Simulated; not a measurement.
Single-point calculation of GaP (part 2 of 2)

Continued. System: GaP (slab, 32 atoms in the cell). Method: DFT PBE+D3(BJ), scalar-relativistic, plane waves, PAW, no spin polarisation; cutoff 420 eV, 2×2×1 k-mesh, Gaussian smearing of 0.05 eV. The structure derives from an entry of the Crystallography Open Database. It belongs to a series of runs on one base structure; here: the slab at its places in the relaxed adsorbed structure.

Output, continued
```
  k-point 0: bands = ["-16.4635", "-16.4321", "-16.4107", "-16.4048", "-16.3918", "-16.3850", "-16.3546", "-16.3476", "-16.3438", "-16.3417", "-16.3402", "-16.3343", "-16.3326", "-16.3271", "-16.3231", "-16.3216", "-16.3140", "-16.3136", "-16.3032", "-16.3008", "-16.3000", "-16.2967", "-16.2946", "-16.2808", "-16.2773", "-16.2769", "-16.2632", "-16.2612", "-16.2549", "-16.2497", "-16.2377", "-16.2340", "-16.2296", "-16.2250", "-16.2151", "-16.2140", "-16.2054", "-16.2029", "-16.1945", "-16.1930",
      "-16.1892", "-16.1858", "-16.1853", "-16.1777", "-16.1746", "-16.1628", "-16.1592", "-16.1579", "-16.1542", "-16.1502", "-16.1496", "-16.1473", "-16.1459", "-16.1435", "-16.1406", "-16.1340", "-16.1292", "-16.1276", "-16.1260", "-16.1161", "-16.1115", "-16.1103", "-16.1063", "-16.0986", "-16.0949", "-16.0892", "-16.0880", "-16.0867", "-16.0843", "-16.0723", "-16.0676", "-16.0551", "-16.0542", "-16.0370", "-16.0251", "-16.0220", "-16.0140", "-16.0049", "-16.0024", "-15.9859",
      "-13.6851", "-12.7390", "-12.7225", "-12.5440", "-12.0178", "-11.9405", "-11.8220", "-11.7400", "-11.7192", "-11.6569", "-11.3581", "-11.0076", "-10.9660", "-10.8818", "-10.7593", "-10.6339", "-8.2485", "-8.0783", "-7.9906", "-7.8064", "-7.7814", "-7.7387", "-7.6791", "-7.5060", "-7.2189", "-7.0946", "-7.0850", "-7.0364", "-5.8399", "-5.5006", "-5.3266", "-5.0442", "-4.8848", "-4.7455", "-4.6602", "-4.5780", "-4.4707", "-4.3564", "-4.2574", "-4.1298",
      "-3.9906", "-3.9529", "-3.6557", "-3.6131", "-3.5808", "-3.2829", "-3.2692", "-3.1526", "-3.0965", "-3.0879", "-3.0243", "-2.9677", "-2.7351", "-2.6935", "-2.6416", "-2.5471", "-2.4064", "-2.4059", "-2.1347", "-2.0736", "-1.9254", "-1.9026", "-1.8693", "-1.6800", "-0.7982", "-0.7685", "-0.7571", "-0.6368", "-0.4063", "-0.0434", "0.1561", "0.2899", "0.6336", "0.7335", "0.7591", "1.0423", "1.1714", "1.2250", "1.3815", "1.5020",
      "1.5455", "1.5723", "1.8460", "1.8847", "1.9425", "2.0114", "2.2322", "2.2615", "2.3104", "2.4798", "2.7591", "2.8180", "2.8816", "2.9465", "2.9707", "2.9809"]
  k-point 1: bands = ["-16.4632", "-16.4317", "-16.4113", "-16.4045", "-16.3917", "-16.3861", "-16.3545", "-16.3471", "-16.3432", "-16.3423", "-16.3405", "-16.3344", "-16.3325", "-16.3270", "-16.3229", "-16.3215", "-16.3140", "-16.3136", "-16.3035", "-16.3007", "-16.2978", "-16.2972", "-16.2955", "-16.2821", "-16.2771", "-16.2696", "-16.2683", "-16.2631", "-16.2554", "-16.2490", "-16.2400", "-16.2375", "-16.2265", "-16.2215", "-16.2149", "-16.2135", "-16.2058", "-16.2028", "-16.1941", "-16.1921",
      "-16.1893", "-16.1863", "-16.1855", "-16.1787", "-16.1754", "-16.1632", "-16.1594", "-16.1581", "-16.1528", "-16.1499", "-16.1488", "-16.1474", "-16.1459", "-16.1432", "-16.1410", "-16.1335", "-16.1291", "-16.1281", "-16.1262", "-16.1151", "-16.1118", "-16.1097", "-16.1059", "-16.0998", "-16.0958", "-16.0896", "-16.0884", "-16.0867", "-16.0842", "-16.0724", "-16.0677", "-16.0552", "-16.0541", "-16.0369", "-16.0251", "-16.0220", "-16.0140", "-16.0049", "-16.0024", "-15.9859",
      "-13.4663", "-13.3981", "-12.4010", "-12.3743", "-11.8874", "-11.7889", "-11.7525", "-11.7348", "-11.7212", "-11.6991", "-11.4135", "-11.3887", "-10.9891", "-10.9021", "-10.7103", "-10.6871", "-7.8942", "-7.8364", "-7.8321", "-7.7861", "-7.7245", "-7.6871", "-7.5095", "-7.5056", "-7.4942", "-7.4404", "-7.3388", "-7.3020", "-6.0558", "-5.9581", "-4.7224", "-4.6790", "-4.4757", "-4.4616", "-4.4157", "-4.3933", "-4.3644", "-4.2902", "-4.2371", "-4.1893",
      "-4.1570", "-4.1284", "-3.7811", "-3.7173", "-3.6581", "-3.6310", "-3.5911", "-3.5347", "-3.4513", "-3.3329", "-2.9849", "-2.9715", "-2.6006", "-2.5817", "-2.4691", "-2.3957", "-2.3226", "-2.3023", "-2.0993", "-2.0770", "-1.9118", "-1.8428", "-1.7888", "-1.7433", "-0.7581", "-0.7472", "-0.5124", "-0.4981", "-0.2925", "0.0264", "0.1700", "0.3194", "0.6551", "0.7486", "0.9564", "1.0238", "1.0806", "1.1139", "1.3780", "1.3977",
      "1.4209", "1.4509", "1.5907", "1.7315", "1.7422", "1.7780", "1.8002", "1.8659", "2.2123", "2.2873", "2.7847", "2.8214", "2.9282", "2.9754", "3.0521", "3.0699"]
  k-point 2: bands = ["-16.4583", "-16.4334", "-16.4114", "-16.4076", "-16.3845", "-16.3800", "-16.3539", "-16.3427", "-16.3418", "-16.3394", "-16.3374", "-16.3341", "-16.3320", "-16.3279", "-16.3258", "-16.3231", "-16.3191", "-16.3114", "-16.3003", "-16.2975", "-16.2936", "-16.2915", "-16.2863", "-16.2814", "-16.2765", "-16.2736", "-16.2700", "-16.2675", "-16.2597", "-16.2583", "-16.2393", "-16.2316", "-16.2266", "-16.2203", "-16.2196", "-16.2119", "-16.2061", "-16.2021", "-16.1975", "-16.1899",
      "-16.1841", "-16.1814", "-16.1777", "-16.1732", "-16.1710", "-16.1686", "-16.1638", "-16.1602", "-16.1574", "-16.1559", "-16.1544", "-16.1491", "-16.1464", "-16.1436", "-16.1411", "-16.1363", "-16.1337", "-16.1231", "-16.1198", "-16.1125", "-16.1114", "-16.1090", "-16.1064", "-16.1045", "-16.0991", "-16.0947", "-16.0880", "-16.0854", "-16.0844", "-16.0786", "-16.0667", "-16.0649", "-16.0529", "-16.0355", "-16.0241", "-16.0226", "-16.0115", "-16.0086", "-16.0054", "-15.9909",
      "-13.1899", "-13.1525", "-12.3274", "-12.3065", "-12.2975", "-12.2857", "-12.0805", "-12.0585", "-11.6071", "-11.5442", "-11.3065", "-11.2937", "-11.0746", "-11.0131", "-10.8064", "-10.7967", "-8.0470", "-8.0372", "-7.4728", "-7.4400", "-7.4142", "-7.3693", "-7.0975", "-7.0771", "-6.6797", "-6.6585", "-6.4992", "-6.4939", "-6.0323", "-5.9759", "-5.3031", "-5.2663", "-4.8023", "-4.7610", "-4.7530", "-4.7266", "-4.6745", "-4.6584", "-4.5460", "-4.5303",
      "-4.4113", "-4.3809", "-4.1663", "-4.1572", "-4.0578", "-4.0155", "-3.8451", "-3.8110", "-3.3964", "-3.3709", "-3.2622", "-3.1950", "-3.1188", "-3.0675", "-2.8489", "-2.8337", "-2.6076", "-2.4832", "-2.4358", "-2.2738", "-1.9677", "-1.9335", "-1.7301", "-1.7081", "-0.5776", "-0.5715", "-0.5570", "-0.5284", "0.1163", "0.4932", "0.5822", "0.6122", "1.1895", "1.2374", "1.5282", "1.5840", "1.6258", "1.6792", "1.8326", "1.8789",
      "1.9173", "1.9531", "2.3002", "2.3631", "2.5118", "2.6014", "2.6179", "2.6610", "2.8530", "2.8674", "2.9037", "2.9790", "3.0042", "3.0624", "3.3381", "3.3506"]
  k-point 3: bands = ["-16.4583", "-16.4334", "-16.4115", "-16.4077", "-16.3844", "-16.3800", "-16.3539", "-16.3426", "-16.3416", "-16.3395", "-16.3373", "-16.3340", "-16.3324", "-16.3281", "-16.3256", "-16.3230", "-16.3192", "-16.3105", "-16.3004", "-16.2976", "-16.2937", "-16.2918", "-16.2863", "-16.2816", "-16.2768", "-16.2755", "-16.2679", "-16.2664", "-16.2609", "-16.2595", "-16.2385", "-16.2321", "-16.2271", "-16.2204", "-16.2187", "-16.2100", "-16.2042", "-16.2024", "-16.1970", "-16.1919",
      "-16.1841", "-16.1821", "-16.1777", "-16.1742", "-16.1717", "-16.1687", "-16.1640", "-16.1602", "-16.1572", "-16.1557", "-16.1547", "-16.1498", "-16.1462", "-16.1431", "-16.1403", "-16.1359", "-16.1330", "-16.1226", "-16.1183", "-16.1145", "-16.1108", "-16.1090", "-16.1056", "-16.1031", "-16.1013", "-16.0953", "-16.0883", "-16.0855", "-16.0834", "-16.0799", "-16.0668", "-16.0651", "-16.0528", "-16.0354", "-16.0240", "-16.0226", "-16.0114", "-16.0087", "-16.0054", "-15.9909",
      "-12.9986", "-12.9430", "-12.9076", "-12.8967", "-11.9632", "-11.9376", "-11.9324", "-11.9132", "-11.4518", "-11.4056", "-11.3995", "-11.3628", "-11.0463", "-11.0285", "-11.0188", "-11.0019", "-7.7405", "-7.7216", "-7.6703", "-7.6346", "-7.4790", "-7.4305", "-7.4092", "-7.3922", "-6.4803", "-6.4226", "-6.4114", "-6.3450", "-5.5929", "-5.5778", "-5.5593", "-5.5120", "-4.9734", "-4.9133", "-4.9046", "-4.8862", "-4.8613", "-4.8512", "-4.8207", "-4.8082",
      "-4.1268", "-4.0724", "-4.0549", "-4.0454", "-3.6870", "-3.6530", "-3.6266", "-3.5988", "-3.4862", "-3.4544", "-3.4103", "-3.4007", "-3.1108", "-3.0383", "-3.0293", "-3.0171", "-2.4986", "-2.4666", "-2.3936", "-2.3268", "-1.8844", "-1.8247", "-1.8078", "-1.8008", "-0.6826", "-0.6531", "-0.6368", "-0.6294", "0.0530", "0.4569", "0.4927", "0.5268", "1.2735", "1.2807", "1.3564", "1.4316", "1.7357", "1.8010", "1.8175", "1.8375",
      "2.1625", "2.2000", "2.2792", "2.3653", "2.5589", "2.6666", "2.6725", "2.7032", "2.9667", "3.0346", "3.0488", "3.0809", "3.4495", "3.4677", "3.5210", "3.5351"]
```

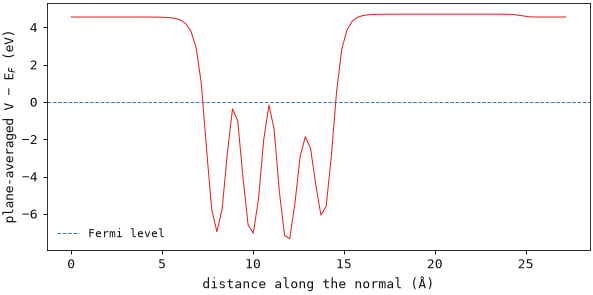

*Plane average of the electrostatic potential energy of an electron across the cell, from the Fermi level.*

The vacuum level lies 4.70 eV above the Fermi level on the upper side and 4.55 eV on the lower.

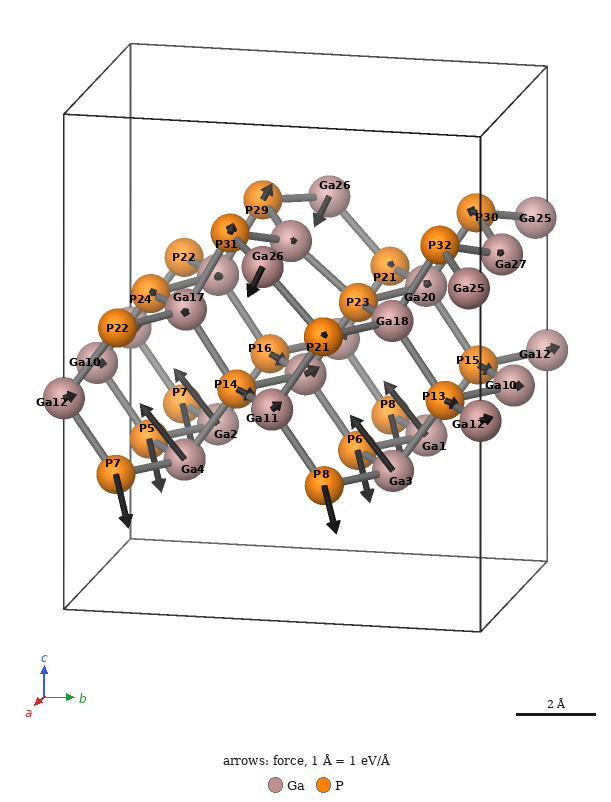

*Forces on the atoms as black arrows (ball-and-stick view of the cell of the calculation, with the vacuum cut short, seen slightly off an axis; atoms are numbered from 1 in the order of the input); the smallest are left out.*

The largest act on Ga4 (1.85 eV/Å); Ga2 (1.83 eV/Å); Ga3 (1.81 eV/Å); Ga1 (1.78 eV/Å), among others. The geometry is not a stationary point of this energy.

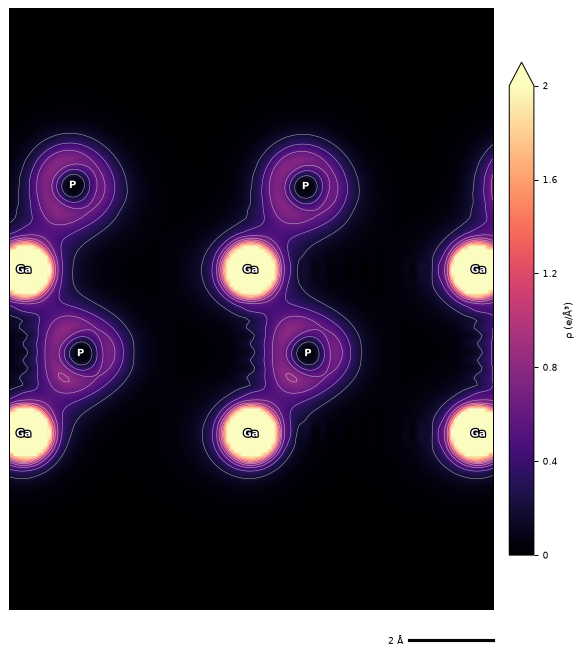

*Valence charge density (pseudo) on the (100) plane of the calculation cell, a cut from vacuum to vacuum.*

The section cuts through Ga and P sites. Ga–P (2.36 Å): the density is about 0.54 e/Å³ at the midpoint. Ga–P (2.39 Å): ρ at the midpoint is about 0.5 e/Å³. Ga–P (2.42 Å): ρ at the midpoint is about 0.49 e/Å³. The density dies away to nearly zero in the vacuum. In a PAW calculation such maps are meaningful between the atoms, not at the nuclei.

Cost: the PBE+D3(BJ) single point behind this (32 atoms in its input) needed 72 s (wall time) on 4 threads of Intel Xeon at 2.5 GHz (Skylake/Cascade Lake), with a peak memory of 7.5 GiB. The command was `dft run input.yaml --threads 4 --pin off --max-ram 10240MiB --backend cpu --events-out ev --progress --plain --runs-dir out`. The host was shared, and the program was a development build.
